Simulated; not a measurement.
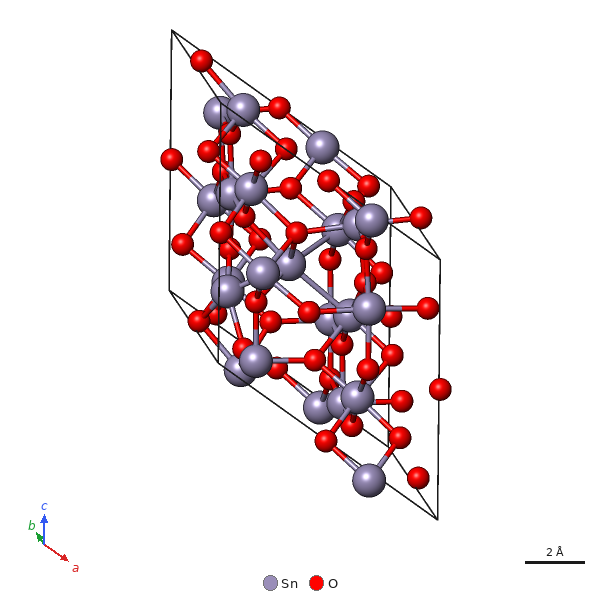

The image is a ball-and-stick drawing of a crystal, viewed slightly off an axis. Lines trace the edges of the supercell. The host is SnO₂, in a cell of 48 sites, and the cell carries a charge of -2.

Identify the point defect.

Tin on an oxygen site (an antisite). It is bonded to three Sn and three O (about 2.6 to 2.7 Å to Sn, 2.3 Å to O).

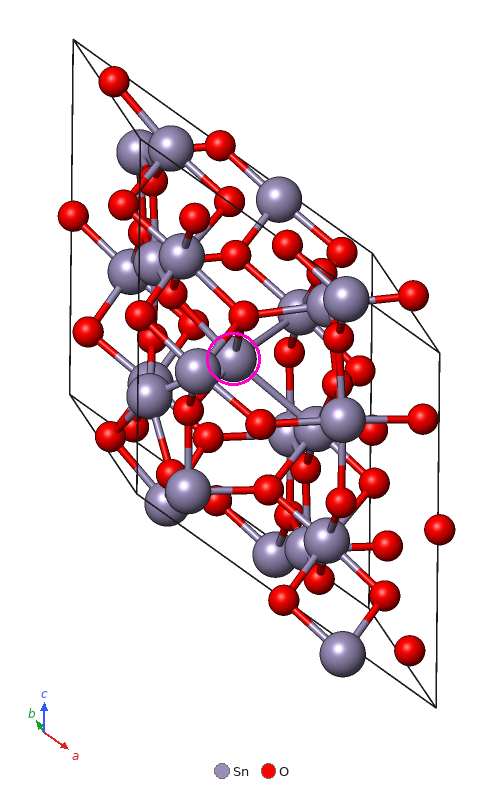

The same cell with a ring at the defect's site.

The atoms were relaxed in the host's cell with DFT PBE, scalar-relativistic, plane waves, PAW.

Cost: the PBE relaxation behind this (48 atoms in its input) took 91 s of wall time on 4 threads (processor not recorded). The program was a development build.
